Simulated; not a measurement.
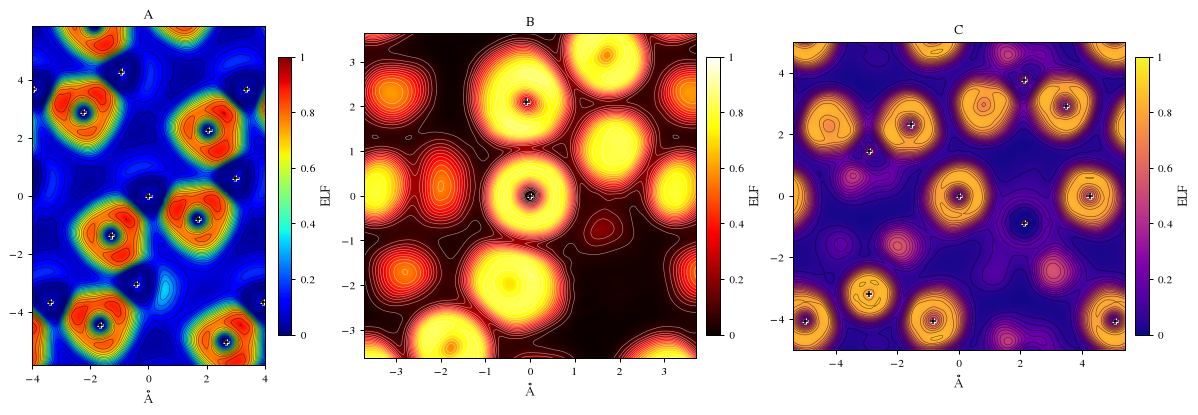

The electron localisation function of 3 systems, each on a plane through atoms (crosses mark nuclei in the plane).

The calculation used DFT PBEsol, scalar-relativistic, plane waves, PAW.

System 1: Hf5GaSi6O24 (cell with a defect), the (110) plane of the calculation cell. Spin-polarised.

System 2: Al18N17 (cell with a defect), the (011̄) plane of the calculation cell. Spin-polarised.

```cif
data_structure
_symmetry_space_group_name_H-M 'P 1'
_symmetry_Int_Tables_number 1
_cell_length_a 7.3433
_cell_length_b 7.3433
_cell_length_c 7.3433
_cell_angle_alpha 78.995
_cell_angle_beta 78.995
_cell_angle_gamma 78.995
_cell_volume 376.61
loop_
_atom_site_label
_atom_site_type_symbol
_atom_site_fract_x
_atom_site_fract_y
_atom_site_fract_z
_atom_site_occupancy
Al1 Al 0.06643 0.38350 0.05067 1
Al2 Al 0.05498 0.05670 0.38939 1
Al3 Al 0.38903 0.39020 0.72165 1
Al4 Al 0.72348 0.38996 0.38814 1
Al5 Al 0.38903 0.05468 0.05726 1
Al6 Al 0.05499 0.72232 0.72368 1
Al7 Al 0.38881 0.72264 0.38970 1
Al8 Al 0.72146 0.05753 0.72454 1
Al9 Al 0.72346 0.72109 0.05702 1
Al10 Al 0.77170 0.11925 0.10448 1
Al11 Al 0.77674 0.77836 0.44542 1
Al12 Al 0.11266 0.11758 0.78462 1
Al13 Al 0.44467 0.11093 0.44606 1
Al14 Al 0.11050 0.77744 0.11202 1
Al15 Al 0.77163 0.43747 0.78630 1
Al16 Al 0.11050 0.44494 0.44450 1
Al17 Al 0.44469 0.77901 0.77797 1
Al18 Al 0.44864 0.44558 0.11265 1
N1 N 0.92605 0.93218 0.25876 1
N2 N 0.26126 0.26293 0.59453 1
N3 N 0.59439 0.26260 0.26571 1
N4 N 0.26130 0.92745 0.93002 1
N5 N 0.92606 0.59167 0.59923 1
N6 N 0.26122 0.59553 0.26263 1
N7 N 0.59543 0.92895 0.59598 1
N8 N 0.59436 0.59867 0.92966 1
N9 N 0.98480 0.31750 0.31302 1
N10 N 0.98395 0.98776 0.65481 1
N11 N 0.32816 0.31691 0.98393 1
N12 N 0.64954 0.31782 0.64731 1
N13 N 0.31670 0.98413 0.31876 1
N14 N 0.98480 0.64598 0.98456 1
N15 N 0.31670 0.65173 0.65115 1
N16 N 0.64951 0.98029 0.98486 1
N17 N 0.65063 0.65098 0.31803 1
```

System 3: Zr7O16 (cell charge −1, with a compensating background) (cell with a defect), the (010) plane of the calculation cell. Spin-polarised.

```cif
data_structure
_symmetry_space_group_name_H-M 'P 1'
_symmetry_Int_Tables_number 1
_cell_length_a 6.7282
_cell_length_b 7.3113
_cell_length_c 7.3113
_cell_angle_alpha 90.920
_cell_angle_beta 116.257
_cell_angle_gamma 116.257
_cell_volume 279.06
loop_
_atom_site_label
_atom_site_type_symbol
_atom_site_fract_x
_atom_site_fract_y
_atom_site_fract_z
_atom_site_occupancy
Zr1 Zr 0.77576 0.50696 0.54789 1
Zr2 Zr 0.28401 0.55792 0.00461 1
Zr3 Zr 0.28275 0.04962 0.51960 1
Zr4 Zr 0.69932 0.93914 0.45627 1
Zr5 Zr 0.70692 0.43156 0.97606 1
Zr6 Zr 0.19746 0.47462 0.43011 1
Zr7 Zr 0.22036 0.99494 0.95130 1
O1 O 0.83912 0.93549 0.77636 1
O2 O 0.81590 0.44606 0.29310 1
O3 O 0.31679 0.79553 0.45144 1
O4 O 0.32484 0.30514 0.94970 1
O5 O 0.02570 0.38681 0.10165 1
O6 O 0.99926 0.84529 0.59505 1
O7 O 0.45423 0.88275 0.13669 1
O8 O 0.48517 0.40168 0.63785 1
O9 O 0.51024 0.59967 0.35744 1
O10 O 0.48684 0.10367 0.84620 1
O11 O 0.00065 0.14482 0.41918 1
O12 O 0.97067 0.64012 0.88377 1
O13 O 0.68905 0.68576 0.08760 1
O14 O 0.67210 0.19111 0.55613 1
O15 O 0.15388 0.53716 0.68814 1
O16 O 0.28463 0.11678 0.24454 1
```

Q: Match each panel to its system.

A: Panel A is system 2, Al18N17: the plane holds Al and N. Al–N (1.89 Å): the ELF peaks at about 0.90 between the atoms: a shared but strongly polarised pair. Panel B is system 3, Zr7O16: the plane holds Zr and O. Zr–O (2.11 Å): the ELF peaks at about 0.85 in the valence shell of O, 0.6 Å from its nucleus, and drops to about 0.20 between the two atoms; no shared electron pair shows on this line. Panel C is system 1, Hf5GaSi6O24: the plane holds Ga, Hf, Si and O. Si–O (1.63 Å): the ELF peaks at about 0.85 between the atoms.

Run times: 3 timed runs behind this (PBEsol relaxation; inputs of 23 to 36 atoms) took 49 to 96 s of wall time each, on 8 threads of Arm Neoverse V1. Launch command: `dft run input.yaml --threads 8 --pin off --max-ram 16384MiB --backend cpu --events-out ev --progress --plain --runs-dir out`. The hosts were shared, so the times are rough. The program was a development build.
